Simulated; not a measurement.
```
CELL_PARAMETERS angstrom
3.93355 0.00000 0.00000
-1.96677 3.40655 0.00000
0.00000 0.00000 5.37780
ATOMIC_POSITIONS crystal
Pt 0.33333 0.66667 0.99249
Te 0.00000 0.00000 0.25261
Se 0.66667 0.33333 0.75490
```

Space group P3m1; a structure from a database of computed crystals, not necessarily the ambient phase; computed pressure about −4 GPa in this cell.

All numbers below come from Kohn-Sham DFT of a periodic cell, PBEsol, built-in PAW.

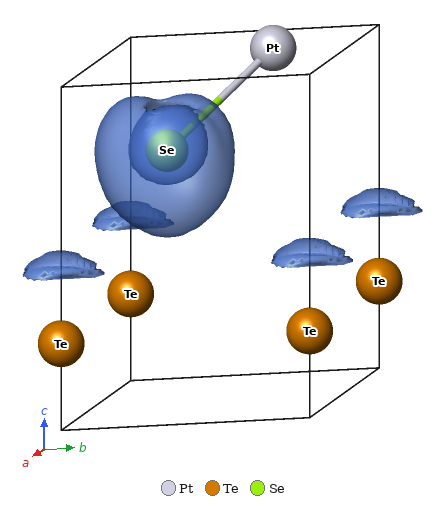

TePtSe. Isosurface of the electron localisation function at 0.7 (blue), seen slightly off an axis. Only the valence region is drawn (cores and ρ < 0.01 e/Å³ removed). Sticks mark near contacts.

In a PAW calculation such maps are meaningful between the atoms, not at the nuclei.

Question: What do the ELF domains correspond to?

Answer: The surface consists of one lobe on Te, pointing away from the bonds (lone pairs) and one region wrapped around Se (its valence shell), counted in one cell of 3 atoms. Regions shared between cells count once.

Values along the shortest contacts:
Pt–Se (2.61 Å): the ELF is about 0.45 at the midpoint. Te–Pt (2.67 Å): the ELF is about 0.55 at the midpoint.

Question: Metal or insulator at this level of theory?

Answer: It has no gap at the Fermi level in this calculation; for some compounds with open d or f shells that is a failure of the functional, or of the magnetic order tried, and not a property.

A run of the PBEsol single point behind this (3 atoms in its input) needed 8.6 s on one thread of Intel Xeon at 2.3 GHz, with a peak memory of 0.42 GiB. Command: `dft run input.yaml --threads 1 --pin off --max-ram 3584MiB --backend cpu --events-out ev --progress --plain --runs-dir out`. The host was shared, so the time is rough. The program was a development build.
